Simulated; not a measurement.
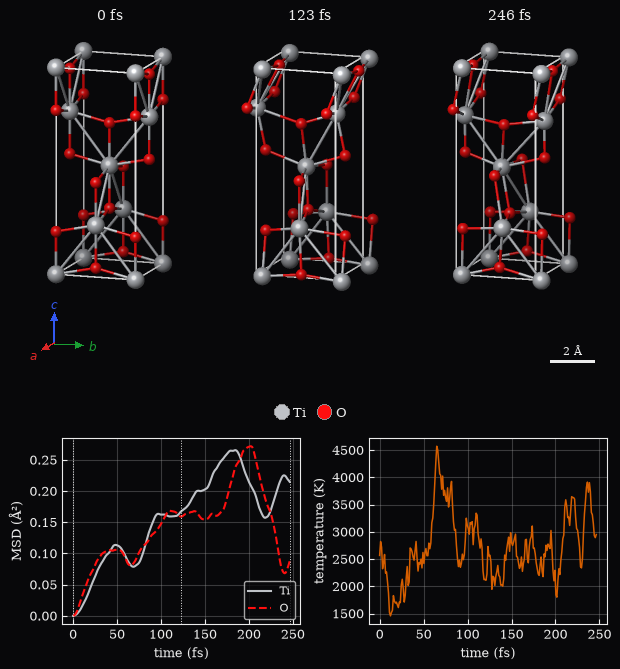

Molecular dynamics of a 12-atom cell of TiO2 (set up in I4_1/amd), 246 fs long. The cell was cut from the crystal with space group I4_1/amd. Frames and the history of the run. A ball-and-stick model of the simulation cell, seen slightly off an axis. Bonds to atoms that aren't drawn are left out.

Theory: DFT PBEsol, scalar-relativistic, plane waves, PAW. Run with plane-wave cutoff 420 eV; k-point mesh 3 × 3 × 1; Fermi-Dirac smearing 0.24 eV; volume 1.05 times that of the reference cell; Langevin thermostat (NVT); set temperature 2800 K; time step 1.12 fs; friction 0.02 per fs.

**What do the frames and curves show?**

The mean temperature in the second half is 2722 K (standard deviation 489 K). The potential energy in the second half lies on average 347 meV per atom above the first frame. Root-mean-square distances from the starting positions over the second half, with the common drift of all atoms taken out: Ti 0.46 Å, O 0.42 Å. Against the typical shortest distance between atoms in the first frame, about 2.0 Å these are large excursions, but over 246 fs one can't yet tell strong vibration from the start of diffusion.

PAW datasets: the set soft_1.

The PBEsol dynamics run behind this (12 atoms in its input) took 15 min (wall time) on one thread of Arm Neoverse V2, with a peak memory of 0.48 GiB. Launch command: `dft run input.yaml --threads 1 --pin off --max-ram 3072MiB --backend cpu --events-out ev --progress --plain --runs-dir out`. The host was shared, so the time is rough. The program was a development build.
